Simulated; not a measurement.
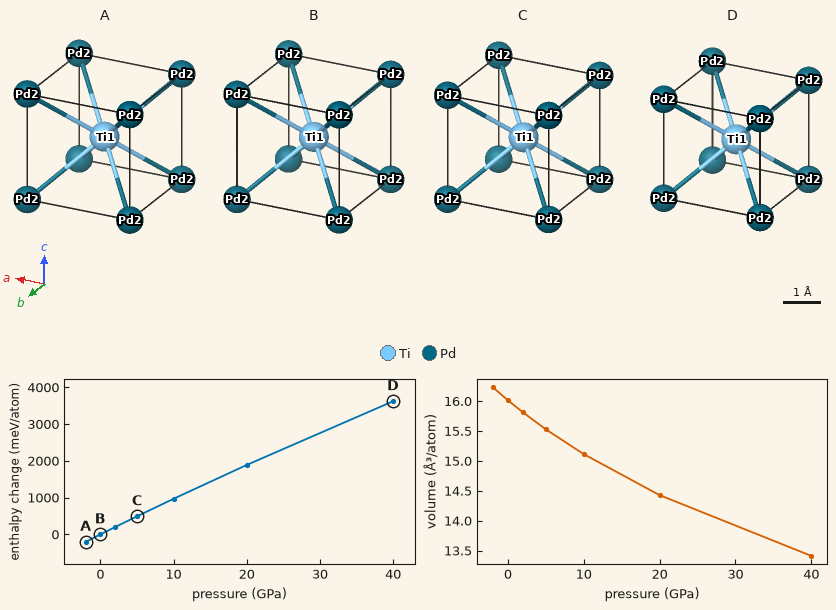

Members of a series of calculations on solid TiPd (set up in Pm-3m), marked on the first curve. The picture is a ball-and-stick view of the cell of the calculation, seen from a free direction.

Method: DFT PBE, scalar-relativistic, plane waves, PAW. Settings: plane-wave cutoff 420 eV; k-point mesh 14 × 14 × 14; occupations gaussian; smearing width 0.1 eV; no spin polarisation.

Describe the series.

The structure is relaxed at several pressures. A (pressure −2.0 GPa): enthalpy change −201 meV/atom, volume 16.23 Å³ per atom. B (pressure 0.0 GPa): enthalpy change 0.0 meV/atom, volume 16.01 Å³ per atom. C (pressure 5.0 GPa): enthalpy change 492 meV/atom, volume 15.53 Å³ per atom. D (pressure 40.0 GPa): enthalpy change 3624 meV/atom, volume 13.41 Å³ per atom. The rest compares A with D. The drawn cell changes as follows: a = b = c 3.190 → 2.994 Å (−6.2 %); the volume changes by −17.4 %. Among the bonded contacts that change: Pd–Ti 2.763 → 2.592 Å.

Timing: 7 of the runs behind this (inputs of 2 atoms) needed 14 to 18 s of wall time each (median 16 s), on one thread of Arm Neoverse V1 (where recorded). For example: PBE cell relaxation, 18 s. Some hosts were shared, and the program was a development build.
